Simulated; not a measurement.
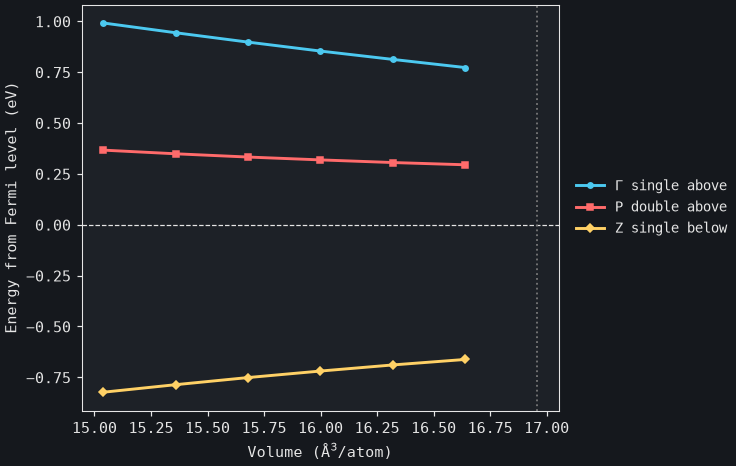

Levels at named k points against volume, from the Fermi level of each run. Each is named by its point, its degeneracy (spin aside) and its side of the Fermi level at the middle volume, where it is the nearest level on that side. One run is left out (dotted line).

System: Ti₂Pd, space group I4/mmm, 3 atoms in the primitive cell. The cell is scaled at fixed shape and fractional positions; at the middle volume, a = 3.090 Å, c = 10.054 Å (tetragonal axes). Computed with an electronic-structure code: PBEsol, built-in PAW, no spin polarisation, no spin-orbit coupling, 12×12×12 k mesh, 420 eV cutoff, Fermi-Dirac smearing of 0.05 eV.

```
       volume  Γ single above (eV)  P double above (eV)  Z single below (eV)
15.04 Å³/atom                 0.99                 0.37                −0.82
15.36 Å³/atom                 0.94                 0.35                −0.79
15.68 Å³/atom                 0.90                 0.33                −0.75
16.00 Å³/atom                 0.85                 0.32                −0.72
16.32 Å³/atom                 0.81                 0.31                −0.69
16.64 Å³/atom                 0.77                 0.29                −0.66
```

Q: Estimate the levels at 16.96 Å³/atom.

A: Fits against the logarithm of the volume give +0.73 eV for Γ single above, +0.28 eV for P double above and −0.63 eV for Z single below. The run gives +0.74, +0.28 and −0.64 eV; the largest miss is under 0.01 eV.

Q: Does any of these levels cross the Fermi level?

A: No: each stays on its side over the whole range; the nearest approach is 0.28 eV.

The PAW data sets were made with another functional. The Fermi level is that of this mesh and smearing. The pressure runs from 7 to −11 GPa along the series.

Cost: 7 timed runs behind this (PBEsol single point; inputs of 3 atoms) took 10 to 15 s of wall time each (median 11 s), on 2 threads of Intel Xeon at 2.5 GHz (Skylake/Cascade Lake). Launch command: `dft run input.yaml --threads 2 --pin off --max-ram 5632MiB --backend cpu --events-out ev --progress --plain --runs-dir out`. The hosts were shared, so the times are rough. The program was a development build.
